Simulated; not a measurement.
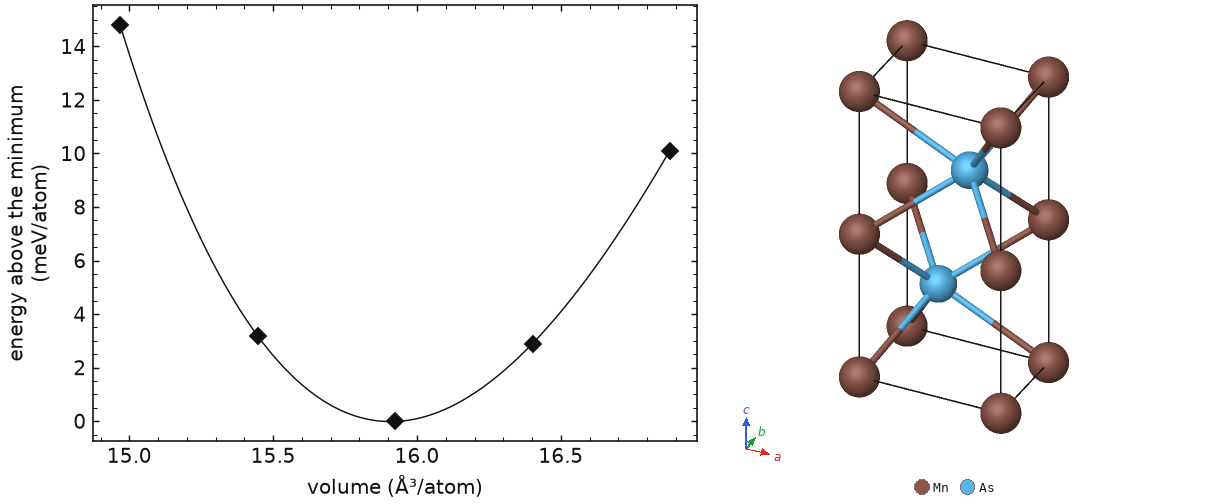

Plotted: energy above the minimum against volume for MnAs, space group P6_3/mmc (No. 194). The conventional cell is drawn beside the plot.

Cell as given: a = 3.656 Å, b = 3.656 Å, c = 5.502 Å, α = 90.00°, β = 90.00°, γ = 120.00°; 4 atoms.

Method: third-order Birch-Murnaghan fit to density functional energies at scaled volumes of the given relaxed cell, shape and atoms relaxed at each volume (as far as symmetry leaves them free); energies count from the fitted minimum; plane waves with PAW datasets, Γ-centred k mesh. Level: PBE, collinear spin. The state reached is ferromagnetic.

- wave cutoff: 420 eV
- k mesh: 12×12×8
- occupations: Gaussian
- smearing width: 0.1 eV

### How stiff is the solid, and where is its volume at rest?

A third-order Birch–Murnaghan fit gives V0 = 15.91 Å³/atom, B0 = 68.6 GPa.

### Is there a gap?

No, the levels on the k mesh show a metal at every point.

Keep in mind: pressure derivative unusual.

The computed values:

| volume (Å³/atom) | energy above the minimum (meV/atom) |
| --- | --- |
| 14.968 | 14.8 |
| 15.446 | 3.2 |
| 15.924 | 0.0 |
| 16.402 | 2.9 |
| 16.879 | 10.1 |

Wall times with 4 atoms in the input, where recorded: PBE fixed-volume relaxation (4 runs), 3.3 to 3.8 min each on one thread of Intel Xeon at 2.5 GHz (Skylake/Cascade Lake); PBE cell relaxation, 5.4 min on one thread of Arm Neoverse N1. The times give a sense of scale, and aren't a controlled comparison. The hosts were shared with other jobs. The program was a development build.
